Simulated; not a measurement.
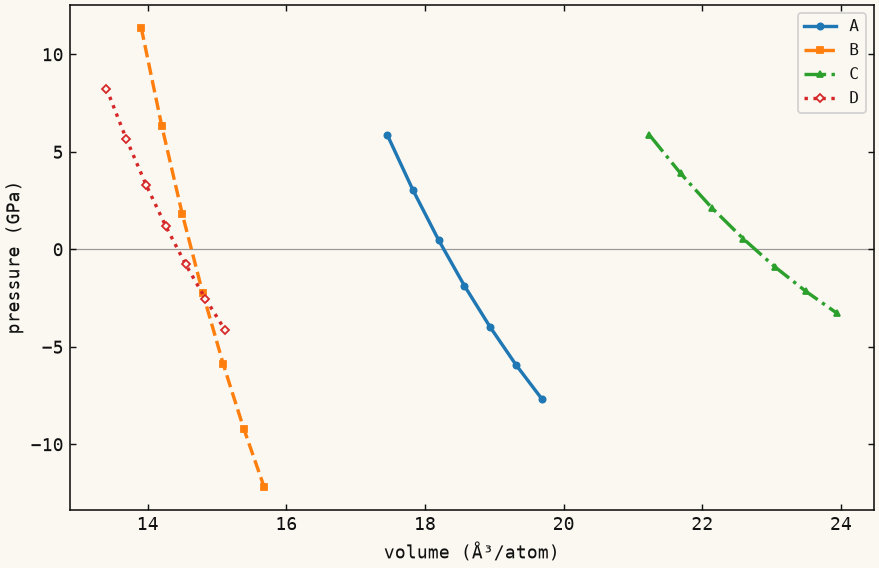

The figure shows the pressure against volume, with one curve for each compound, for BeS, GaAs, HfN and YN (all in space group F-43m (No. 216)). The labels are replaced by letters.

Calculation: all-electron LAPW DFT, no spin polarisation; energies at scaled volumes of the given cell, shape and fractions fixed, counted from the fit's minimum, third-order Birch-Murnaghan fit. Level: r2SCAN.

occupations Fermi–Dirac; smearing width 0.05 eV; potentials all electron LAPW, scalar relativistic.

Which letter stands for which compound?

Answer. A: YN; B: HfN; C: GaAs; D: BeS.

Run times: 4 timed runs behind this (r2SCAN equation of state) took 91 s to 4.4 min of wall time each, on one thread of Arm Neoverse V1 or Intel Xeon at 2.5 GHz (Skylake/Cascade Lake). Shared hosts; development build.
